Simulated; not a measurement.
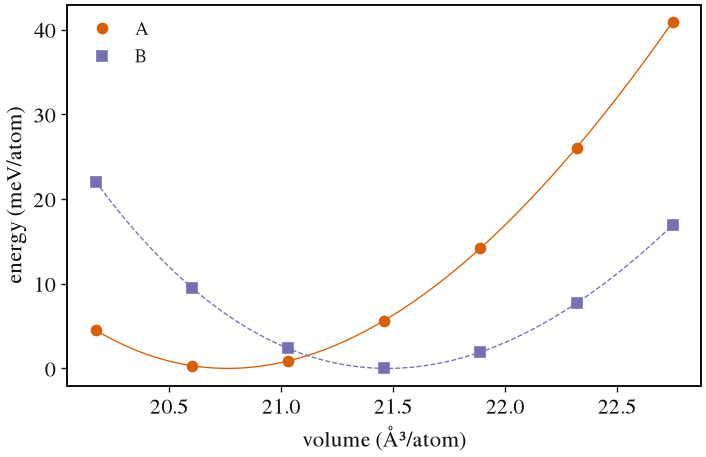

The figure compares two calculations of the energy against volume, each curve from its own zero. The first is for Ga₂AsP, space group R3m (No. 160).

The cell holds 4 atoms.

How it was computed, with an electronic-structure code: all-electron LAPW DFT, no spin polarisation; energies at scaled volumes of the given cell, shape and fractions fixed, counted from the fit's minimum, third-order Birch-Murnaghan fit. Level: LDA.

```json
{"setting": "k mesh", "value": "8×8×8"}
{"setting": "occupations", "value": "Fermi–Dirac"}
{"setting": "smearing width", "value": "0.05 eV"}
{"setting": "potentials", "value": "all electron LAPW, scalar relativistic"}
{"setting": "program settings", "value": "basis error eV/atom 0.002"}
```

In the second, the level changes from LDA to r2SCAN.

### Which of A and B is the second calculation, and what did the change do?

B. The equilibrium volume rises from 20.76 to 21.48 Å³/atom (+3.5 %) and the bulk modulus falls from 81.9 to 79.8 GPa (−2.6 %).

For both, limits of the calculation: shape and atomic fractions are frozen while scaling, which makes layered, chain and framework solids too stiff.

V0 and the bulk modulus come from third-order Birch–Murnaghan fits.

Wall-clock times with 4 atoms in the input: r2SCAN equation of state, 8.3 min; LDA equation of state, 8.3 min. They ran on 2 threads of Arm Neoverse V2. Each time covers all that its run computed. The hosts were shared with other jobs. The program was a development build.
